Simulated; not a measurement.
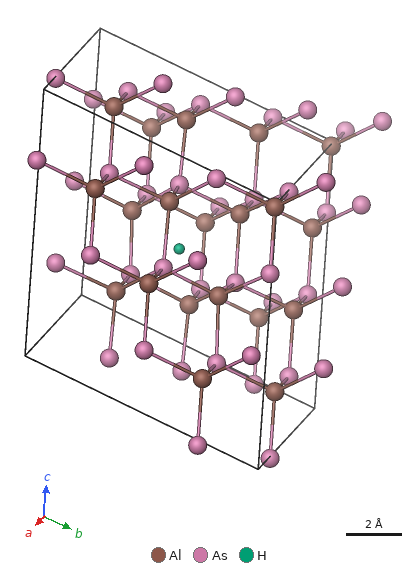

A defect cell of composition Al₁₆As₁₆H, before the relaxation. The picture is a ball-and-stick view of the cell of the calculation (origin shifted), seen slightly off an axis.

Case: H interstitial, charge +0, atoms relaxed at the host's cell.

These are results of DFT PBE, scalar-relativistic, plane waves, PAW, not measurements.

Input file:
```yaml
crystal:
  lattice:
    - [-5.7279123196, 5.7279123196, -5.7279123196]
    - [5.7279123196, -5.7279123196, -5.7279123196]
    - [-5.7279123196, -5.7279123196, 5.7279123196]
  atoms:
    - { symbol: Al, position: [0.4982635947, 0.2579011827, 0.2537545604], spin: 0.091 }
    - { symbol: Al, position: [0.2559117128, 0.2488169128, 0.4970134299], spin: 0.091 }
    - { symbol: Al, position: [0.0, 0.25, 0.75] }
    - { symbol: Al, position: [0.75, 0.0, 0.25] }
    - { symbol: Al, position: [0.75, 0.25, 0.0] }
    - { symbol: Al, position: [0.5, 0.0, 0.5] }
    - { symbol: Al, position: [0.25, 0.0, 0.75] }
    - { symbol: Al, position: [0.0, 0.75, 0.25] }
    - { symbol: Al, position: [1.0, 1.0, 1.0] }
    - { symbol: Al, position: [0.7513620518, 0.7389661864, 0.4986090507], spin: 0.091 }
    - { symbol: Al, position: [0.4895003065, 0.747515525, 0.7495223982], spin: 0.091 }
    - { symbol: Al, position: [0.2543473895, 0.5122783011, 0.2555840914], spin: 0.091 }
    - { symbol: Al, position: [0.25, 0.75, 0.0] }
    - { symbol: Al, position: [0.0, 0.5, 0.5] }
    - { symbol: Al, position: [0.744519866, 0.5067283218, 0.7524159178], spin: 0.091 }
    - { symbol: Al, position: [0.5, 0.5, 0.0] }
    - { symbol: As, position: [0.5, 0.0, 0.25] }
    - { symbol: As, position: [0.25, 0.0, 0.5] }
    - { symbol: As, position: [0.0, 0.0, 0.75] }
    - { symbol: As, position: [0.75, 0.75, 0.25] }
    - { symbol: As, position: [0.75, 0.0, 0.0] }
    - { symbol: As, position: [0.5035176089, 0.7513712248, 0.4967301205], spin: 0.091 }
    - { symbol: As, position: [0.25, 0.75, 0.75] }
    - { symbol: As, position: [0.0, 0.5, 0.25] }
    - { symbol: As, position: [0.0, 0.75, 0.0] }
    - { symbol: As, position: [0.74998592, 0.5014621555, 0.5024930881], spin: 0.091 }
    - { symbol: As, position: [0.4928231624, 0.4881244895, 0.7502728506], spin: 0.091 }
    - { symbol: As, position: [0.2530157351, 0.2599968594, 0.26121516], spin: 0.091 }
    - { symbol: As, position: [0.25, 0.5, 0.0] }
    - { symbol: As, position: [0.0, 0.25, 0.5] }
    - { symbol: As, position: [0.75, 0.25, 0.75] }
    - { symbol: As, position: [0.5, 0.25, 0.0] }
    - { symbol: H, position: [0.5004795867, 0.5079883588, 0.5195552406], spin: 0.091 }
  host:
    lattice:
      - [0.0, 2.8639561598, 2.8639561598]
      - [2.8639561598, 0.0, 2.8639561598]
      - [2.8639561598, 2.8639561598, 0.0]
    atoms:
      - { symbol: Al, position: [0.0, 0.0, 0.0] }
      - { symbol: As, position: [0.75, 0.75, 0.75] }
basis:
  ecutwfc: 420
  xc_grid: 2
kpoints:
  mp_grid: { grid: [2, 2, 2], shift: [0.5, 0.5, 0.5] }
hamiltonian:
  xc: pbe
scf:
  occupations: { method: gaussian, width: 0.01 }
output:
  forces: true
  stress: false
  eigenvalues: true
  populations: true
  charged_corrections:
    defect_position: [0.5, 0.5, 0.5]
    epsilon: [[11.5641, 0.0, 0.0], [0.0, 11.5641, 0.0], [0.0, 0.0, 11.5641]]
  write_density: true
  write_potential: true
  elf: true
  volumetric_format: npy
magnetization:
  spin_polarized: true
relax:
  adjacent_minimum: "off"
  f_tol: 0.025
  max_steps: 45
```

Command:
```bash
dft run input.yaml --threads 4 --pin off --max-ram 10240MiB --backend cpu --events-out ev --progress --plain --runs-dir out
```

Question: Predict the outcome.

Answer: After 7 accepted moves (9 points after the start) the energy has fallen by 0.409 eV per cell of the calculation. Largest force component: 0.87 eV/Å at the start, 0.011 eV/Å at the end. The line search rejected the trial step at point 6 of the run, counted from 0. 1 step only repeated the SCF at the same geometry. The atom that moves furthest is H33 (0.42 Å roughly along +c). Largest moves by element: H 0.42 Å, As 0.22 Å, Al 0.15 Å. The cell stays as it was. Some distances before and after: As27–H33 2.385 → 1.771 Å, Al16–As27 2.416 → 2.642 Å, Al10–As26 2.365 → 2.480 Å, Al2–As28 2.370 → 2.477 Å. New near contacts form, among them: As27–H33 (2.39 → 1.77 Å). Among the angles between lasting bonds that change: Al2–As27–Al16 115.0° → 106.7°, As26–Al15–As27 112.7° → 106.0°, As27–Al2–As28 111.8° → 106.0°.

After the run, drawn alike:

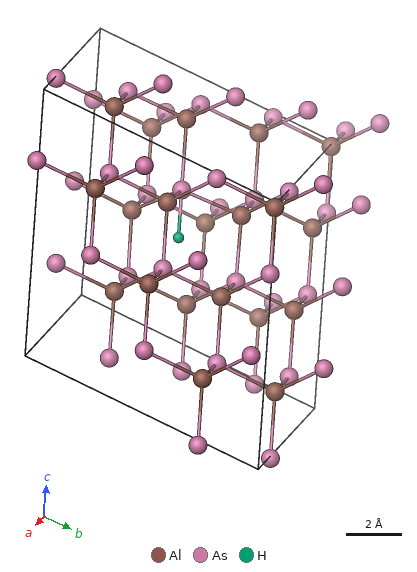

Timing: the PBE relaxation behind this (33 atoms in its input) took 7.2 min on 4 threads of AMD EPYC 7B13 (Zen 3), with a peak memory of 3 GiB. The machine was shared, and the program was a development build.
